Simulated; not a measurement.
**HRu$_{11}$N (slab): density, localisation and related maps**

```
Ru N H
1.0
     4.71122    0.00000    0.00000
    -2.35561    4.50687    0.00000
     0.00000    0.00000   26.48306
Ru N H
11 1 1
Direct
  0.23475 0.13617 0.32096
  0.12865 0.59064 0.34544
  0.68922 0.04511 0.36992
  0.58312 0.49958 0.39440
  0.14369 0.95405 0.41888
  0.03834 0.40785 0.44176
  0.59501 0.86122 0.46634
  0.49018 0.31759 0.49362
  0.05627 0.78113 0.51534
  0.93287 0.23144 0.53859
  0.52106 0.69052 0.55880
  0.60216 0.33889 0.57112
  0.44358 0.18313 0.59597
```

Relaxed with some atoms or directions held in place (force components of up to 1.7 eV/Å remain); computed without spin polarisation.

Level of theory: DFT PBE, scalar-relativistic, plane waves, PAW.

The density is the valence pseudo-density of a PAW calculation; it isn't the true density close to the nuclei.

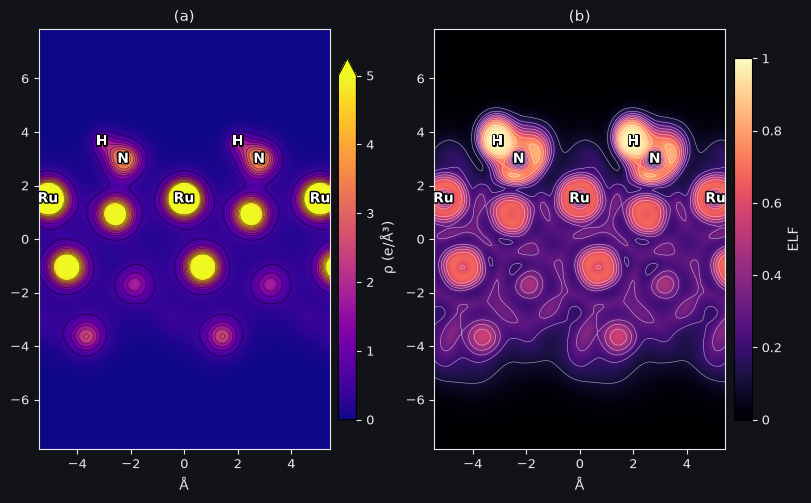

Figure 1. (a) valence pseudo-density; (b) electron localisation function on the (11̄0) plane of the calculation cell, a cut from vacuum to vacuum.

### What do the fields say about this system?

Atoms in the plane: Ru, N and H.
Atoms just off the plane (Ru, 0.4 Å away) can leave unmarked features too.
N–H (1.03 Å): ρ at the midpoint is about 2.8 e/Å³; the ELF climbs to about 1 towards the hydrogen, as it does in any bond to H (an ordinary covalent bond to hydrogen).
The density dies away to nearly zero in the vacuum.
The features right at Ru lie inside the PAW spheres, where the map follows smoothed inner orbitals and isn't to be read closely.

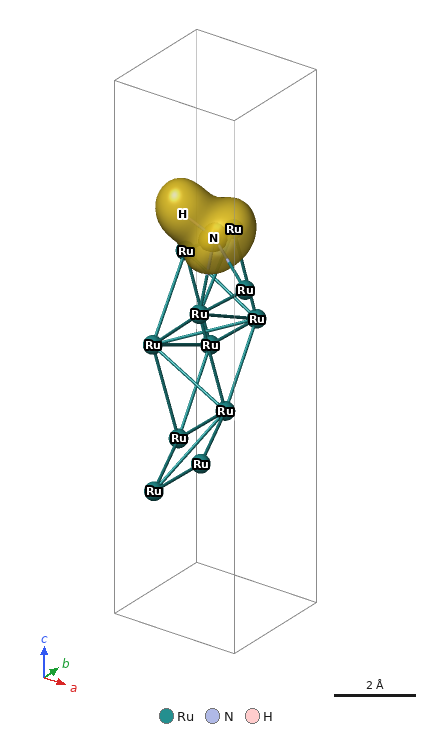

Figure 2. Isosurface of the ELF at 0.55 (yellow), seen slightly off an axis. Only the valence region is drawn (cores and ρ < 0.01 e/Å³ removed). Sticks mark near contacts.

### Describe the localisation domains.

The surface consists of one joined region spread over several atoms (H, N), in which their bonds and any lone pairs are merged, counted in one cell of 13 atoms. Counts are for one cell; the picture repeats the cell along the surface. Along the contacts the grid gives the following. Ru–N (2.02 Å): the ELF peaks at about 0.85 in the valence shell of N, 0.6 Å from its nucleus, and is about 0.25 at the midpoint.

### Does the calculation make it a metal, or give it a gap?

It is gapless in this calculation (a metal or semimetal).

Timing: a run of the PBE relaxation behind this (13 atoms in its input) needed 11 min of wall time on 4 threads of Arm Neoverse V2, with a peak memory of 2.1 GiB. Launch command: `dft run input.yaml --threads 4 --pin off --max-ram 10240MiB --backend cpu --events-out ev --progress --plain --runs-dir out`. The host was shared, and the program was a development build.
